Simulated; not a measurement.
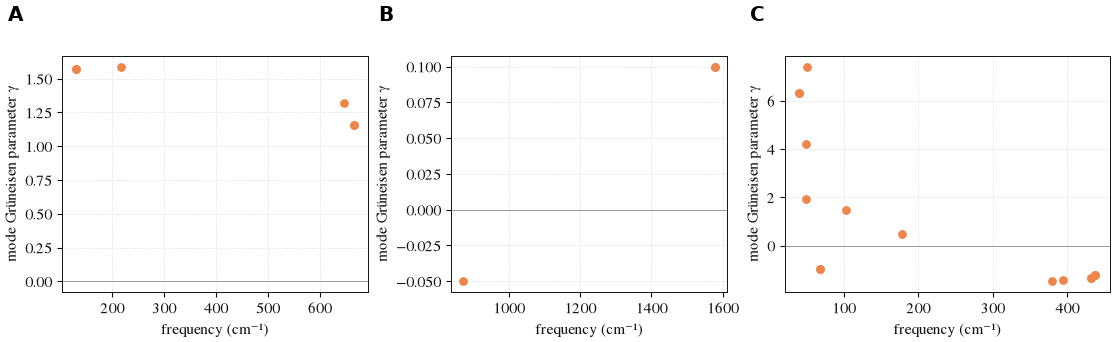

Each panel shows the mode Grüneisen parameters against frequency for one of these solids: C, R-3m (No. 166), 9.5 Å³/atom; Ga₂O, P-3m1 (No. 164), 15.3 Å³/atom; Ta₂C, P-3m1 (No. 164), 13.6 Å³/atom.

Computed with an electronic-structure code: mode Grüneisen parameters, minus d ln(frequency) over d ln(volume), from cells at 0.98 and 1.02 times the rest volume with shape and atoms relaxed, modes matched by rank; plane waves with PAW datasets, Γ-centred k mesh. Level: PBEsol, no spin polarisation.

Q: Match the panels to the solids.

A: A is Ta₂C (modes from 129.1 to 665.7 cm⁻¹); B is C (modes from 872.1 to 1577.6 cm⁻¹); C is Ga₂O (modes from 40.5 to 437.0 cm⁻¹).

For C, limits of the calculation: a crossing between the sampled k points may be missed; field response not converged on the k mesh.

For Ga₂O, limits of the calculation: metal sensitive to the k mesh; no spin polarisation, a magnetic state may lie lower.

For Ta₂C, limits of the calculation: metal sensitive to the k mesh.

Timing: 18 timed runs behind this took 35 s to 15 min of wall time each (median 2.6 min), on 1 to 2 threads of various AMD EPYC, Arm Neoverse and Intel Xeon processors. The hosts were shared, and the program was a development build.
